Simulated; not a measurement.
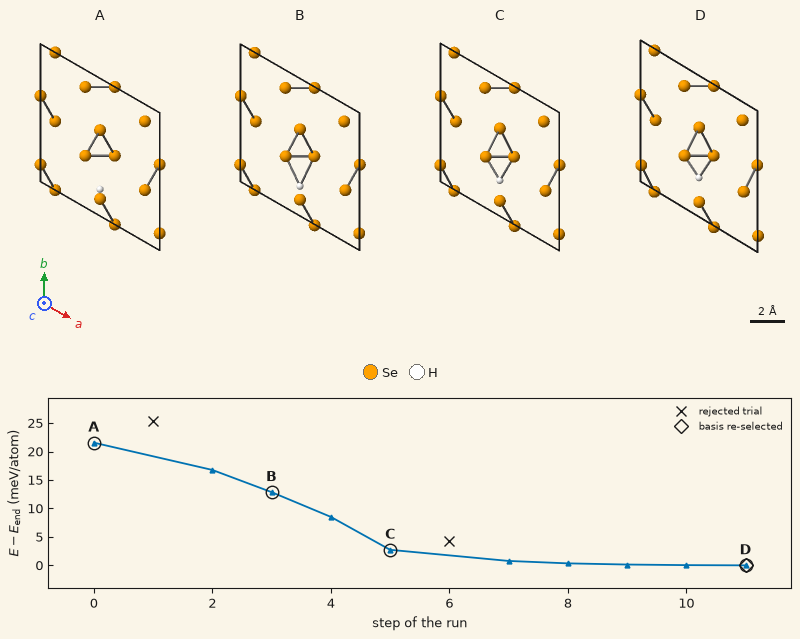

Frames of a relaxation of crystalline HSe12 (set up in C2) (coarse preliminary run), marked on the history of the run. Style: ball-and-stick. Shown: the cell of the calculation, along the c axis.

Case: 1 H put on empty site 1 of 4 host cells, relaxed.

The calculation used an electronic-structure code, DFT PBE+D3(BJ), scalar-relativistic, plane waves, PAW.

Input file:
```yaml
crystal:
  lattice:
    - [8.1324821752, 0.0, 0.0]
    - [-4.0662410876, 7.0429361596, 0.0]
    - [0.0, 0.0, 5.127476294]
  atoms:
    - { symbol: Se, position: [0.1237834607, 0.0, 0.3333333333] }
    - { symbol: Se, position: [0.1237834607, 0.5, 0.3333333333] }
    - { symbol: Se, position: [0.6237834607, 0.0, 0.3333333333] }
    - { symbol: Se, position: [0.6237834607, 0.5, 0.3333333333] }
    - { symbol: Se, position: [0.5, 0.1237834607, 0.6666666667] }
    - { symbol: Se, position: [0.5, 0.6237834607, 0.6666666667] }
    - { symbol: Se, position: [0.0, 0.1237834607, 0.6666666667] }
    - { symbol: Se, position: [0.0, 0.6237834607, 0.6666666667] }
    - { symbol: Se, position: [0.3762165393, 0.3762165393, 0.0] }
    - { symbol: Se, position: [0.3762165393, 0.8762165393, 0.0] }
    - { symbol: Se, position: [0.8762165393, 0.3762165393, 0.0] }
    - { symbol: Se, position: [0.8762165393, 0.8762165393, 0.0] }
    - { symbol: H, position: [0.5, 0.1944444444, 0.1666666667] }
basis:
  ecutwfc: 420
kpoints:
  mp_grid: { grid: [3, 3, 4] }
hamiltonian:
  xc: pbe
  dispersion: d3bj
scf:
  occupations: { method: gaussian, width: 0.1 }
output:
  forces: true
  stress: true
  eigenvalues: true
relax:
  adjacent_minimum: "off"
  f_tol: 0.0325
  max_steps: 70
  cell: { stress_tol: 0.24 }
```

Run as
```bash
dft run input.yaml --threads 2 --pin off --max-ram 5120MiB --backend cpu --events-out ev --progress --plain --runs-dir out
```

Describe the path.

The atom that moves furthest relative to the cell is H13 (0.69 Å along +b). Largest moves by element: H 0.69 Å, Se 0.15 Å. Cell: a 8.132 → 8.070 Å (−0.8 %), b 8.132 → 8.347 Å (+2.6 %), c 5.127 → 5.180 Å (+1.0 %), β 90.0° → 89.5°, γ 120.0° → 121.1°. Volume +1.7 %. Near-neighbour distances that change, for instance: Se4–H13 2.327 → 1.812 Å, Se4–Se6 2.442 → 2.518 Å, Se4–Se9 2.442 → 2.513 Å, Se2–Se8 2.442 → 2.480 Å. New near contacts form: Se4–H13 (2.33 → 1.81 Å), Se9–H13 (2.33 → 1.81 Å). Bond angles that change, for instance: Se4–Se6–Se9 103.6° → 96.9°. The space group stays C2 (No. 5). The energy falls by 21.6 meV per atom in 8 accepted moves (11 points after the start). Largest force component: 0.45 eV/Å at the start, 0.011 eV/Å at the end. Pressure: 0.41 GPa at the start and 0.03 GPa at the end. The line search rejected the trial steps at points 1, 6 of the run, counted from 0. The SCF was repeated once at an unchanged geometry on a basis and grid sized afresh for the cell, which shifted the energy by less than 0.05 meV per atom at most. The run took 12 min on 2 threads of Arm Neoverse N1, with other jobs on the host, peak memory 0.96 GiB. Energy changes below include the shifts from bases selected anew. From step 0 to 3: H13 moves most (0.18 Å), volume +0.1 %, energy −8.7 meV per atom. From step 3 to 5: H13 moves most (0.34 Å), volume +0.9 %, energy −10.1 meV per atom. From step 5 to 11: H13 moves most (0.16 Å), volume +0.6 %, energy −2.7 meV per atom.
